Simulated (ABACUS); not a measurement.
CaF2: geometry relaxation (part 2 of 2)

The same run, continued: CaF2 (3 atoms in the cell); Kohn-Sham DFT of a periodic cell, rPW86PBE, PseudoDojo NC SR 0.5 PBE stringent, no spin polarisation (ABACUS 3.10.1); cutoff 1142.88 eV, 6×6×6 k-mesh, fermi-dirac of 0.05 eV. The structure derives from an entry of the Crystallography Open Database.

## What the program printed, continued
```
 Density error is 2.37943704963e-08
                          Error Threshold = 3.02206931978e-09
----------------------------------------------------------
     Energy           Rydberg                 eV
----------------------------------------------------------
 E_KohnSham     -177.0262356233      -2408.5654999678
 E_Harris       -177.0251055226      -2408.5501241582
 E_Fermi        0.6003823974         8.1686215830
----------------------------------------------------------

 PW ALGORITHM --------------- ION=   1  ELEC=   8--------------------------------

 Density error is 3.00702340442e-10
                          Error Threshold = 9.91432104014e-11
----------------------------------------------------------
     Energy           Rydberg                 eV
----------------------------------------------------------
 E_KohnSham     -177.0262356258      -2408.5655000010
 E_KS(sigma->0) -177.0262356258      -2408.5655000010
 E_Harris       -177.0262367912      -2408.5655158569
 E_band         -14.2804428837       -194.2953931813
 E_one_elec     -66.3306258044       -902.4744628451
 E_Hartree      45.6354611697        620.9023027661
 E_xc           -37.5173557257       -510.4498117627
 E_Ewald        -118.8137152654      -1616.5435281593
 E_entropy(-TS) 0.0000000000         0.0000000000
 E_descf        0.0000000000         0.0000000000
 E_exx          0.0000000000         0.0000000000
 E_Fermi        0.6004277124         8.1692381256
----------------------------------------------------------

 charge density convergence is achieved
 final etot is -2408.5655 eV
 EFERMI = 8.1692381256 eV

 STATE ENERGY(eV) AND OCCUPATIONS    NSPIN == 1
 1/4 kpoint (Cartesian) = 0.0000 0.0000 0.0000 (3695 pws)
       1       -33.1509     0.00925926
       2       -16.7681     0.00925926
       3       -16.0412     0.00925926
       4       -14.0804     0.00925926
       5       -14.0804     0.00925926
       6       -14.0804     0.00925926
       7       0.982751     0.00925926
       8       0.982751     0.00925926
       9       0.982751     0.00925926
      10        2.73099     0.00925926
      11        2.73099     0.00925926
      12        2.73099     0.00925926
      13        10.0171    8.24327e-19
      14        12.0399    2.22050e-36
      15        12.0399    2.22050e-36
      16        13.9864    2.75029e-53

 2/4 kpoint (Cartesian) = 0.030199 0.030199 0.030199 (3698 pws)
       1       -33.1439      0.0740741
       2       -16.8301      0.0740741
       3       -16.1085      0.0740741
       4       -14.0895      0.0740741
       5       -14.0895      0.0740741
       6       -13.9656      0.0740741
       7        1.09730      0.0740741
       8        1.09730      0.0740741
       9        1.18102      0.0740741
      10        2.44303      0.0740741
      11        2.61404      0.0740741
      12        2.61404      0.0740741
      13        10.6810    1.12878e-23
      14        12.0871    6.90711e-36
      15        12.0871    6.90711e-36
      16        13.7605    2.01706e-50

 3/4 kpoint (Cartesian) = 0.060398 0.060398 0.060398 (3675 pws)
       1       -33.1300      0.0740741
       2       -16.8950      0.0740741
       3       -16.3052      0.0740741
       4       -14.1077      0.0740741
       5       -14.1077      0.0740741
       6       -13.7268      0.0740741
       7        1.36689      0.0740741
       8        1.36689      0.0740741
       9        1.56385      0.0740741
      10        1.97149      0.0740741
      11        2.34959      0.0740741
      12        2.34959      0.0740741
      13        11.9131    2.24444e-34
      14        12.1821    1.03308e-36
      15        12.1821    1.03308e-36
      16        13.5542    1.24772e-48

 4/4 kpoint (Cartesian) = 0.090597 0.090597 0.090597 (3708 pws)
       1       -33.1230      0.0370370
       2       -16.8918      0.0370370
       3       -16.4382      0.0370370
       4       -14.1168      0.0370370
       5       -14.1168      0.0370370
       6       -13.6055      0.0370370
       7        1.55209      0.0370370
       8        1.55209      0.0370370
       9        1.73570      0.0370370
      10        1.78317      0.0370370
      11        2.17182      0.0370370
      12        2.17182      0.0370370
      13        12.2294    2.00761e-37
      14        12.2294    2.00761e-37
      15        12.5482    3.41876e-40
      16        13.4656    3.67409e-48

------------------------------------------------------------------------------------------
 TOTAL-FORCE (eV/Angstrom)
------------------------------------------------------------------------------------------
                       Ca1         0.0000000000         0.0000000000         0.0000000000
                        F1         0.0000000000         0.0000000000         0.0000000000
                        F2         0.0000000000         0.0000000000         0.0000000000
------------------------------------------------------------------------------------------

----------------------------------------------------------------
 TOTAL-STRESS (KBAR)
----------------------------------------------------------------
         1.0736871021        -0.0000000000         0.0000000000
        -0.0000000000         1.0736871021         0.0000000000
        -0.0000000000         0.0000000000         1.0736871021
----------------------------------------------------------------
 TOTAL-PRESSURE: 1.073687 KBAR

 --------------------------------------------
 !FINAL_ETOT_IS -2408.5655000009783180 eV
 --------------------------------------------
```

## File opt.log
```
      Step          Energy          fmax
BFGS:    0    -2408.554075        0.235774
BFGS:    1    -2408.556341        0.210242
BFGS:    2    -2408.565500        0.009387
```

## Standard output
```
ABACUS v3.10.1

               Atomic-orbital Based Ab-initio Computation at UStc

 dft_functional readin is: GGA_X_RPW86+GGA_C_PBE
 dft_functional in pseudopot file is: PBE
 Please make sure this is what you need
 dft_functional readin is: GGA_X_RPW86+GGA_C_PBE
 dft_functional in pseudopot file is: PBE
 Please make sure this is what you need

%%%%%%%%%%%%%%%%%%%%%%%%%%%%%%%%%%%%%%%%%%%%%%%%%%%%%%%%%%%%%%%%%%%%%%%%%%%%%%%%%%%%%%%%%%%%%%%%%%%%%%%%%
 Warning: the number of valence electrons in pseudopotential > 2 for Ca: [Ar] 4s2
 Pseudopotentials with additional electrons can yield (more) accurate outcomes, but may be less efficient.
 If you're confident that your chosen pseudopotential is appropriate, you can safely ignore this warning.
%%%%%%%%%%%%%%%%%%%%%%%%%%%%%%%%%%%%%%%%%%%%%%%%%%%%%%%%%%%%%%%%%%%%%%%%%%%%%%%%%%%%%%%%%%%%%%%%%%%%%%%%%

 UNIFORM GRID DIM        : 45 * 45 * 45
 UNIFORM GRID DIM(BIG)   : 45 * 45 * 45
func,idGGA_X_RPW86 144
func,idGGA_C_PBE 130
 ---------------------------------------------------------
 Self-consistent calculations for electrons
 ---------------------------------------------------------
 SPIN    KPOINTS         PROCESSORS  THREADS
 1       16              4           4
 ---------------------------------------------------------
 Use plane wave basis
 ---------------------------------------------------------
 ELEMENT NATOM       XC
 Ca      1
 F       2
 ---------------------------------------------------------
 Initial plane wave basis and FFT box
 ---------------------------------------------------------
 -------------------------------------------
 SELF-CONSISTENT :
 -------------------------------------------
 START CHARGE      : atomic
 ITER       ETOT/eV          EDIFF/eV         DRHO
 DA1     -2.40657926e+03   0.00000000e+00   3.6467e-01
 DA2     -2.40794331e+03  -1.36404654e+00   2.1421e-01
 DA3     -2.40855273e+03  -6.09419818e-01   3.3283e-03
 DA4     -2.40856547e+03  -1.27442696e-02   4.2638e-05
 DA5     -2.40856547e+03  -5.17228883e-06   3.4701e-05
 DA6     -2.40856550e+03  -2.39776360e-05   7.2530e-07
 DA7     -2.40856550e+03  -1.21958456e-06   2.3794e-08
 DA8     -2.40856550e+03  -3.31295088e-08   3.0070e-10
----------------------------------------------------------------
 TOTAL-STRESS (KBAR)
----------------------------------------------------------------
         1.0736871021        -0.0000000000         0.0000000000
        -0.0000000000         1.0736871021         0.0000000000
        -0.0000000000         0.0000000000         1.0736871021
----------------------------------------------------------------
 TOTAL-PRESSURE: 1.073687 KBAR
```

## Trajectory as extended XYZ (Å, eV, eV/Å), 3 frames, from step=0 to step=2
```
3
Lattice="0.0000 2.7310 2.7310 2.7310 0.0000 2.7310 2.7310 2.7310 0.0000" Properties=species:S:1:pos:R:3:forces:R:3 step=0 energy=-2408.55407 pressure_GPa=2.78
Ca    0.0000    0.0000    0.0000    0.0000   0.0000   0.0000
F     4.0965    4.0965    4.0965    0.0000   0.0000   0.0000
F     1.3655    1.3655    1.3655    0.0000   0.0000   0.0000
3
Lattice="0.0000 2.7341 2.7341 2.7341 0.0000 2.7341 2.7341 2.7341 0.0000" Properties=species:S:1:pos:R:3:forces:R:3 step=1 energy=-2408.55634 pressure_GPa=2.47
Ca    0.0000    0.0000    0.0000    0.0000   0.0000   0.0000
F     4.1011    4.1011    4.1011    0.0000   0.0000   0.0000
F     1.3670    1.3670    1.3670    0.0000   0.0000   0.0000
3
Lattice="-0.0000 2.7595 2.7595 2.7595 0.0000 2.7595 2.7595 2.7595 0.0000" Properties=species:S:1:pos:R:3:forces:R:3 step=2 energy=-2408.56550 pressure_GPa=0.11
Ca    0.0000    0.0000    0.0000    0.0000   0.0000   0.0000
F     4.1392    4.1392    4.1392    0.0000   0.0000   0.0000
F     1.3797    1.3797    1.3797    0.0000   0.0000   0.0000
```

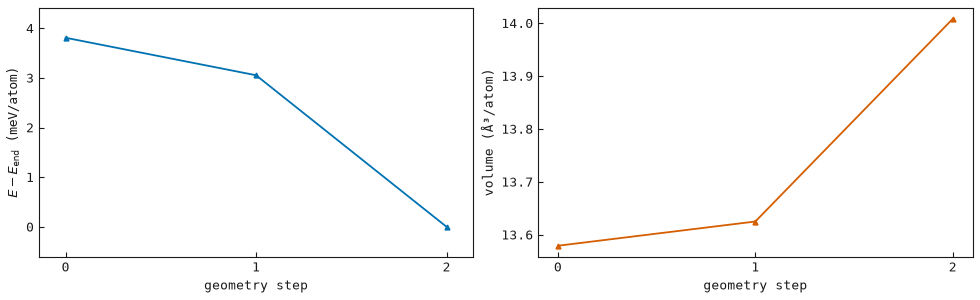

Progress of the relaxation, step by step (steps are counted from 0).

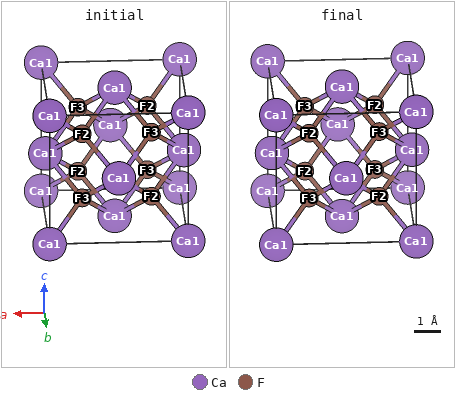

Before (left) and after (right) the relaxation, at one scale (ball-and-stick view of the cell 4 times as large as that of the calculation, set on its symmetry axes, seen at an oblique angle). Over 2 geometry steps the energy falls by 3.8 meV per atom. All forces vanish by symmetry, so only the cell relaxes. Pressure: 2.78 GPa at the start and 0.11 GPa at the end. No atom moves by more than 0.005 Å relative to the cell. The volume changes by +3.2 %, with a = b = c 5.462 → 5.519 Å (+1.0 %). Among the contacts that change: Ca1–F2 2.365 → 2.390 Å. The space group stays Fm-3m (No. 225). (Atoms are counted from 1 in the order of the input.)

This output came from the following input.

## The input
```python
"""Relaxation by an ASE optimiser with ABACUS as a small file-based calculator."""
import re
import subprocess
import numpy as np
from ase.calculators.calculator import Calculator, all_changes
from ase.filters import FrechetCellFilter
from ase.io import read
from ase.optimize import BFGS
from ase.stress import full_3x3_to_voigt_6_stress
from ase.units import Bohr, GPa

atoms = read("CaF2.xyz")
atoms = atoms[(-atoms.numbers).argsort(kind="stable")]  # ABACUS lists atoms element by element
pseudo = {'Ca': 'Ca.upf', 'F': 'F.upf'}
orbital = {}
magmoms = None
kmesh = [6, 6, 6]
params = {
    'suffix': 'CaF2',
    'calculation': 'scf',
    'basis_type': 'pw',
    'pseudo_dir': './',
    'symmetry': 1,
    'dft_functional': 'GGA_X_RPW86+GGA_C_PBE',
    'ecutwfc': 84,
    'pseudo_rcut': 10,
    'nspin': 1,
    'nbands': 16,
    'ks_solver': 'dav',
    'smearing_method': 'fd',
    'smearing_sigma': 0.00367493,
    'scf_thr': 1e-08,
    'scf_nmax': 100,
    'mixing_type': 'broyden',
    'mixing_beta': 0.7,
    'cal_force': 1,
    'cal_stress': 1,
    'kpar': 4,
}


def write_input(atoms):
    symbols = atoms.get_chemical_symbols()
    elements = list(dict.fromkeys(symbols))
    lines = ["ATOMIC_SPECIES"] + [f"{e} {atoms.get_masses()[symbols.index(e)]:.4f} {pseudo[e]}" for e in elements]
    if orbital:
        lines += ["", "NUMERICAL_ORBITAL"] + [orbital[e] for e in elements]
    lines += ["", "LATTICE_CONSTANT", f"{1 / Bohr:.10f}", "", "LATTICE_VECTORS"]
    lines += [" ".join(f"{x:.10f}" for x in v) for v in atoms.cell]
    lines += ["", "ATOMIC_POSITIONS", "Direct"]
    for e in elements:
        lines += ["", e, "0.0", str(symbols.count(e))]
        for i, p in enumerate(atoms.get_scaled_positions(wrap=False)):
            if symbols[i] == e:
                mag = "" if magmoms is None else " mag " + " ".join(str(x) for x in (magmoms[i] if isinstance(magmoms[i], list) else [magmoms[i]]))
                lines.append(" ".join(f"{x:.10f}" for x in p) + " 1 1 1" + mag)
    open("STRU", "w").write("\n".join(lines) + "\n")
    open("KPT", "w").write("K_POINTS\n0\nGamma\n%d %d %d 0 0 0\n" % tuple(kmesh))
    open("INPUT", "w").write("INPUT_PARAMETERS\n" + "".join(f"{k:<20s}{v}\n" for k, v in params.items()))


class Abacus(Calculator):
    implemented_properties = ["energy", "free_energy", "forces", "stress"]

    def calculate(self, atoms=None, properties=("energy",), system_changes=all_changes):
        super().calculate(atoms, properties, system_changes)
        write_input(self.atoms)
        subprocess.run(['mpirun', '-np', '4', 'abacus'], check=True)
        log = open("OUT.CaF2/running_scf.log").read()
        if "charge density convergence is achieved" not in log:
            raise RuntimeError("SCF not converged")
        rows = lambda title, n: np.array([l.split()[-3:] for l in log.split(title)[-1].split("\n")[2:2 + n]], float)
        energy = float(re.findall(r"FINAL_ETOT_IS (\S+)", log)[-1])
        stress = -rows("TOTAL-STRESS", 3) / 10 * GPa  # ABACUS prints kbar, compression positive
        self.results = dict(energy=energy, free_energy=energy, forces=rows("TOTAL-FORCE", len(self.atoms)), stress=full_3x3_to_voigt_6_stress(stress))


atoms.calc = Abacus()
opt = BFGS(FrechetCellFilter(atoms), logfile="opt.log", trajectory="relax.traj")
print("optimiser converged:", opt.run(fmax=0.03, steps=60))
```

## File CaF2.xyz
```
3
Lattice="0.0000000000 2.7310000000 2.7310000000 2.7310000000 0.0000000000 2.7310000000 2.7310000000 2.7310000000 0.0000000000" Properties=species:S:1:pos:R:3 pbc="T T T"
Ca     0.0000000000      0.0000000000      0.0000000000
F      4.0965000000      4.0965000000      4.0965000000
F      1.3655000000      1.3655000000      1.3655000000
```

## File INPUT
```
INPUT_PARAMETERS
suffix              CaF2
calculation         scf
basis_type          pw
pseudo_dir          ./
symmetry            1
dft_functional      GGA_X_RPW86+GGA_C_PBE
ecutwfc             84
pseudo_rcut         10
nspin               1
nbands              16
ks_solver           dav
smearing_method     fd
smearing_sigma      0.00367493
scf_thr             1e-08
scf_nmax            100
mixing_type         broyden
mixing_beta         0.7
cal_force           1
cal_stress          1
kpar                4
```

## File STRU
```
ATOMIC_SPECIES
Ca 40.0780 Ca.upf
F 18.9984 F.upf

LATTICE_CONSTANT
1.8897261258

LATTICE_VECTORS
-0.0000000000 2.7594621482 2.7594621482
2.7594621482 0.0000000000 2.7594621482
2.7594621482 2.7594621482 0.0000000000

ATOMIC_POSITIONS
Direct

Ca
0.0
1
0.0000000000 0.0000000000 -0.0000000000 1 1 1

F
0.0
2
0.7500000000 0.7500000000 0.7500000000 1 1 1
0.2500000000 0.2500000000 0.2500000000 1 1 1
```

## File KPT
```
K_POINTS
0
Gamma
6 6 6 0 0 0
```

Launch command:
```bash
OMP_NUM_THREADS=1 python run_abacus.py > log
```

## Key numbers

| quantity | value |
| --- | --- |
| outcome | converged |
| space group (tolerance 0.01 Å) | Fm-3m (225) |
| electrons treated | 24 |
| free energy | −2408.5655 eV |
| Fermi energy | 8.169 eV |
| gap on the k-point mesh | 7.04 eV |
| pressure | 0.11 GPa |
| final volume | 42.02 Å³ |
| largest force (length of the vector) at the end | under 0.001 eV/Å |
| final cell | a = 3.902 Å, b = 3.902 Å, c = 3.902 Å, α = 60.00°, β = 60.00°, γ = 60.00° |
| hardware | 4 threads of Intel Xeon (Sapphire Rapids), 16 GiB of memory available, shared host |
